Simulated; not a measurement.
```yaml
crystal:
  lattice:
    - [0.00000, -5.06923, 5.10096]
    - [0.00000, -5.06923, -5.10096]
    - [5.29380, 5.06923, 0.00000]
  atoms:
    - { symbol: Hf, position: [0.50316, 0.26317, 0.03262] }
    - { symbol: Hf, position: [0.00316, 0.76317, 0.03262] }
    - { symbol: Hf, position: [0.97054, 0.23056, 0.46738] }
    - { symbol: Hf, position: [0.47054, 0.73056, 0.46738] }
    - { symbol: Hf, position: [0.51944, 0.27946, 0.53262] }
    - { symbol: Hf, position: [0.01944, 0.77946, 0.53262] }
    - { symbol: Hf, position: [0.98683, 0.24684, 0.96738] }
    - { symbol: Hf, position: [0.48683, 0.74684, 0.96738] }
    - { symbol: O, position: [0.84048, 0.45732, 0.36539] }
    - { symbol: O, position: [0.34048, 0.95732, 0.36539] }
    - { symbol: O, position: [0.97508, 0.09193, 0.13461] }
    - { symbol: O, position: [0.47508, 0.59193, 0.13461] }
    - { symbol: O, position: [0.87812, 0.38825, 0.72918] }
    - { symbol: O, position: [0.37812, 0.88825, 0.72918] }
    - { symbol: O, position: [0.14893, 0.15907, 0.77082] }
    - { symbol: O, position: [0.64893, 0.65907, 0.77082] }
    - { symbol: O, position: [0.86175, 0.87188, 0.27082] }
    - { symbol: O, position: [0.36175, 0.37188, 0.27082] }
    - { symbol: O, position: [0.59093, 0.10107, 0.22918] }
    - { symbol: O, position: [0.09093, 0.60107, 0.22918] }
    - { symbol: O, position: [0.65807, 0.27492, 0.86539] }
    - { symbol: O, position: [0.15807, 0.77492, 0.86539] }
    - { symbol: O, position: [0.79268, 0.90952, 0.63461] }
    - { symbol: O, position: [0.29268, 0.40952, 0.63461] }
```

Space group Pca2₁; a cell that goes back to a database of computed crystals (as listed there, or changed since), not necessarily the ambient phase.

The calculation used DFT PBE, scalar-relativistic, plane waves, PAW.

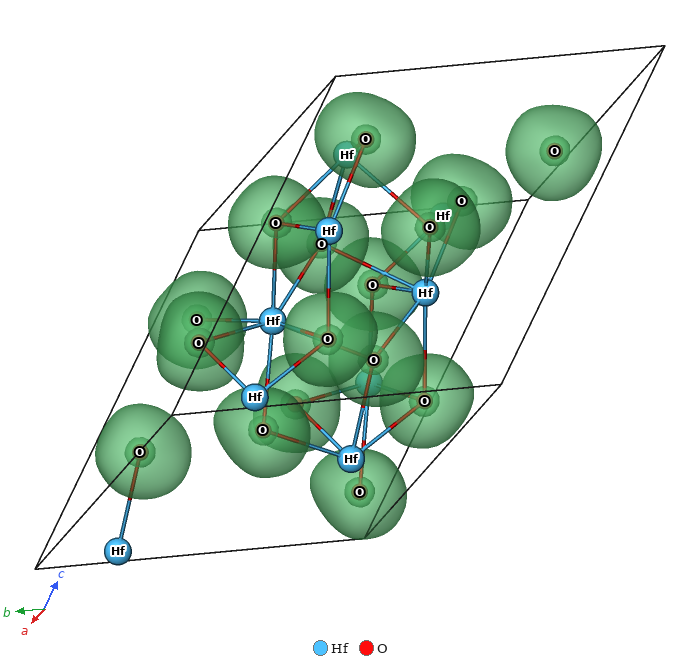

HfO₂. Isosurface of the ELF at 0.6 (green), seen at an oblique angle. Core shells and regions of very low density are left out. Sticks mark near contacts.

### Identify the bonds, lone pairs and shells in this picture.

At this value the surface marks out 16 regions wrapped around O (the valence shell of each), counted in one cell of 24 atoms. Regions shared between cells count once. Along the contacts the grid gives the following. Hf–O (2.04 Å): the ELF peaks at about 0.85 in the valence shell of O, 0.6 Å from its nucleus, and drops to about 0.20 between the two atoms (no localised pair shows between them). Hf–O (2.13 Å): the ELF peaks at about 0.85 in the valence shell of O, 0.6 Å from its nucleus, and drops to about 0.20 between the two atoms (no shared electron pair shows on this line).

Run time: a run of the PBE single point behind this (24 atoms in its input) took 8.6 s on 4 threads of Arm Neoverse V1, with a peak memory of 1 GiB. The command was `dft run input.yaml --threads 4 --pin off --max-ram 10240MiB --backend cpu --events-out ev --progress --plain --runs-dir out`. The host was shared with other jobs. The program was a development build.
